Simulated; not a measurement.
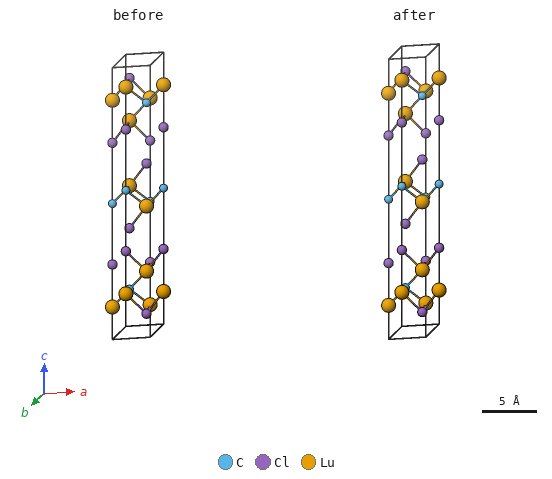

The structure of crystalline Lu2CCl2 (set up in R-3m) before (left) and after (right) a relaxation, at one scale.

The picture is a ball-and-stick view of the conventional cell (3 times the calculation's cell), seen from a free direction. Lengths and directions refer to the drawn axes.

Level of theory: DFT PBEsol, scalar-relativistic, plane waves, PAW.

The input:
```yaml
crystal:
  lattice:
    - [1.79936903, 1.03886619, 9.18300529]
    - [-1.79936903, 1.03886619, 9.18300529]
    - [0.0, -2.07773239, 9.18300529]
  atoms:
    - { symbol: C, position: [0.5, 0.5, 0.5] }
    - { symbol: Cl, position: [0.72379356, 0.72379356, 0.72379356] }
    - { symbol: Cl, position: [0.27620644, 0.27620644, 0.27620644] }
    - { symbol: Lu, position: [0.11974589, 0.11974589, 0.11974589] }
    - { symbol: Lu, position: [0.88025411, 0.88025411, 0.88025411] }
basis:
  ecutwfc: 420
kpoints:
  mp_grid: { grid: [9, 9, 9] }
hamiltonian:
  xc: pbesol
scf:
  occupations: { method: gaussian, width: 0.02 }
output:
  forces: true
  stress: true
  eigenvalues: true
  write_density: true
  write_potential: true
  elf: true
  volumetric_format: npy
relax:
  adjacent_minimum: "off"
  f_tol: 0.005
  max_steps: 80
  cell: { stress_tol: 0.05 }
```

Command:
```bash
dft run input.yaml --threads 8 --pin off --max-ram 14336MiB --backend cpu --events-out ev --progress --plain --runs-dir out
```

**What changed between the two?**

After 5 accepted moves (7 points after the start) the energy has fallen by 5.9 meV per atom. The largest force component goes from 0.22 to 0.0033 eV/Å. Pressure: −2.42 GPa at the start and 0.00 GPa at the end. The line search rejected the trial step at point 1 of the run, counted from 0. At 1 point the geometry stayed and the basis and grid were re-selected for the new cell (energy shift of 0.1 meV per atom at most each time). The largest moves relative to the cell, 0.11 Å, are those of Cl2 and Cl3. Cl3 goes along −c. By element the largest moves are Cl 0.11 Å, Lu 0.05 Å. C stays in place. The volume changes by +0.7 %, with a = b 3.599 → 3.557 Å (−1.2 %), c 27.549 → 28.389 Å (+3.0 %). Among the contacts that change: Lu4–Lu4 3.599 → 3.557 Å, Lu4–Lu5 3.317 → 3.290 Å, Cl2–Lu4 2.701 → 2.674 Å, C1–Lu4 2.447 → 2.423 Å. The space group stays R-3m (No. 166). The run took 38 s on 8 threads of Arm Neoverse V2 (shared host), peak memory 0.67 GiB.
